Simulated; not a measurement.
System: MoS2, space group R-3m (No. 166), 3 atoms in the primitive cell. The cell is scaled at fixed shape and fractional positions; at the middle volume, a = 3.171 Å, c = 18.345 Å (hexagonal axes). Method: r2SCAN, all-electron LAPW, no spin polarisation, no spin-orbit coupling, 10×10×10 k mesh, Fermi-Dirac smearing of 0.05 eV.

It is a metal. At 17.75 Å³/atom some levels near the Fermi level are F single above at +1.06 eV, Γ double below at −0.38 eV and F single below at −2.02 eV (named by k point, degeneracy and side).

### How does each level move against the Fermi level from 16.68 Å³/atom to 18.81 Å³/atom?

F single above goes from +1.17 to +0.97 eV, Γ double below goes from −0.34 to −0.41 eV and F single below goes from −2.09 to −1.94 eV.

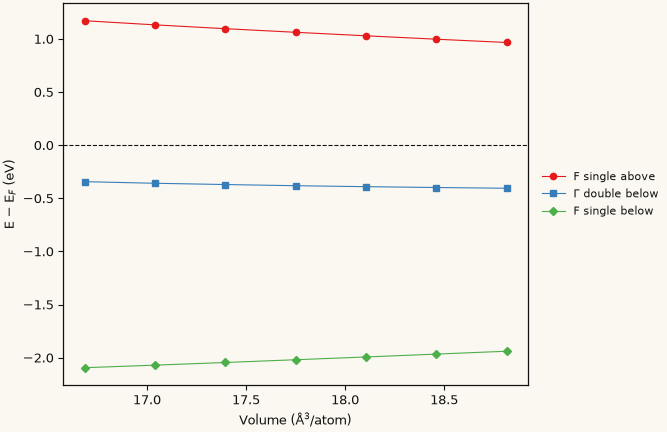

Levels at named k points against volume, from the Fermi level of each run. Each is named by its point, its degeneracy (spin aside) and its side of the Fermi level at the middle volume, where it is the nearest level on that side.

| volume | F single above (eV) | Γ double below (eV) | F single below (eV) |
| --- | --- | --- | --- |
| 16.68 Å³/atom | 1.17 | −0.34 | −2.09 |
| 17.04 Å³/atom | 1.13 | −0.36 | −2.07 |
| 17.39 Å³/atom | 1.10 | −0.37 | −2.04 |
| 17.75 Å³/atom | 1.06 | −0.38 | −2.02 |
| 18.10 Å³/atom | 1.03 | −0.39 | −1.99 |
| 18.46 Å³/atom | 1.00 | −0.40 | −1.97 |
| 18.81 Å³/atom | 0.97 | −0.41 | −1.94 |

The cell's inner coordinates are idealised or old. Spin-orbit coupling is left out, which matters for Mo. The usual form of MoS2 is the layered 2H or 3R polytype. The Fermi level is that of this mesh and smearing. The pressure runs from 19 to −2 GPa along the series.

Wall-clock times with 3 atoms in the input: r2SCAN single point (6 runs), 8.6 to 9.1 s each on 2 threads of AMD EPYC 9R45 (Zen 5); r2SCAN band structure, 13 s on 2 threads of Intel Xeon 6975P-C (Granite Rapids). Launch command: `dft run input.yaml --threads 2 --pin off --max-ram 8192MiB --backend cpu --events-out ev --progress --plain --runs-dir out`. This isn't a like-for-like benchmark. The hosts were shared with other jobs. The program was a development build.
